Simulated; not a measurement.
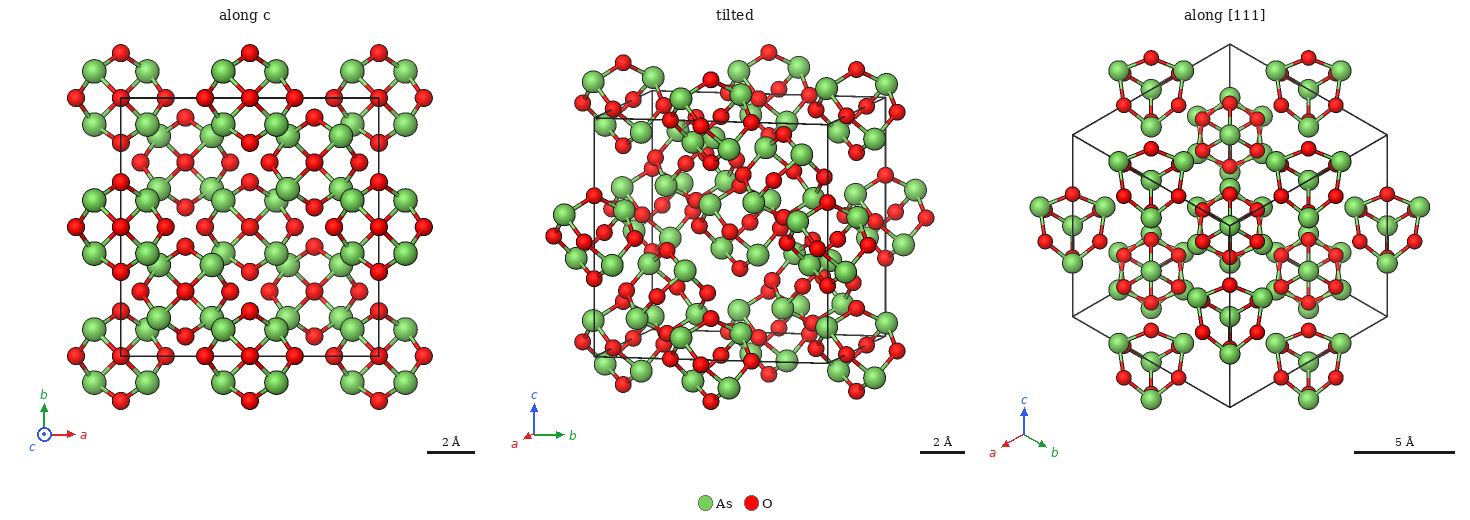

Shown here is a ball-and-stick view of the crystal, taken along the c axis, slightly off an axis and along [111]. The frame is the conventional unit cell; atoms at its boundary are shown with their periodic copies. Finite groups of bonded atoms are drawn whole.

Unit-cell dimensions: a = 11.15 Å, b = 11.15 Å, c = 11.15 Å, α = 90.00°, β = 90.00°, γ = 90.00°.

The composition is As2O3.

**Which Bravais lattice does it have?**

Face-centred cubic.

**What are the neighbours of As?**

Each As has three O in a trigonal pyramidal arrangement at about 1.8 Å.

**What is O bonded to?**

Each O has two As in a bent arrangement at about 1.8 Å.

**What extended units do the bonds make?**

The bonds build separate As4O6 groups.

The cell started as a structure listed in the Materials Project. Earlier steps of the study may have refined or changed the cell and positions. A calculation with the program used it as input.

The run behind this (20 atoms in its input) needed 22 s on one thread of Intel Xeon Platinum 8375C (Ice Lake). The host was shared with other jobs. The program was a development build.
